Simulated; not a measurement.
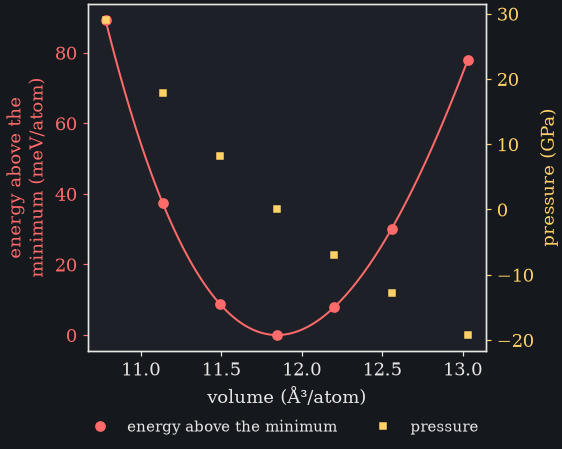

How it was computed, with an electronic-structure code: third-order Birch-Murnaghan fit to density functional energies at scaled volumes of the given relaxed cell, shape and atoms relaxed at each volume (as far as symmetry leaves them free); energies count from the fitted minimum; plane waves with PAW datasets, Γ-centred k mesh. Level: r2SCAN, collinear spin.

| setting | value |
| --- | --- |
| wave cutoff | 500 eV |
| k mesh | 12×12×12 |
| occupations | Gaussian |
| smearing width | 0.1 eV |

Cell as given: a = 3.619 Å, b = 3.619 Å, c = 3.619 Å, α = 90.00°, β = 90.00°, γ = 90.00°; 4 atoms.

**Figure.** Energy above the minimum and pressure against volume for TaCo₃, space group Pm-3m (No. 221).

A third-order Birch–Murnaghan fit gives V0 = 11.85 Å³/atom, B0 = 251 GPa and B′ = 4.5. The energy above the minimum is 89.2 meV/atom at volume 10.782 Å³/atom and 78.0 meV/atom at 13.033 Å³/atom; the lowest computed point is at volume 11.848 Å³/atom (0.0 meV/atom), and no other minimum shows. The pressure falls from 29.00 GPa at volume 10.782 Å³/atom to −19.25 GPa at 13.033 Å³/atom, and changes sign near 11.85 Å³/atom. The solid is metallic at every point.

Keep in mind: state may not be the lowest.

Wall time of the runs with 4 atoms in the input, where recorded: r2SCAN single point (6 runs), 63 s to 1.8 min each; r2SCAN cell relaxation, 3 min. They ran on one thread of Arm Neoverse V1 or virtual AMD Turin (Zen 5). The times give a sense of scale, and aren't a controlled comparison. The hosts were shared, and the program was a development build.
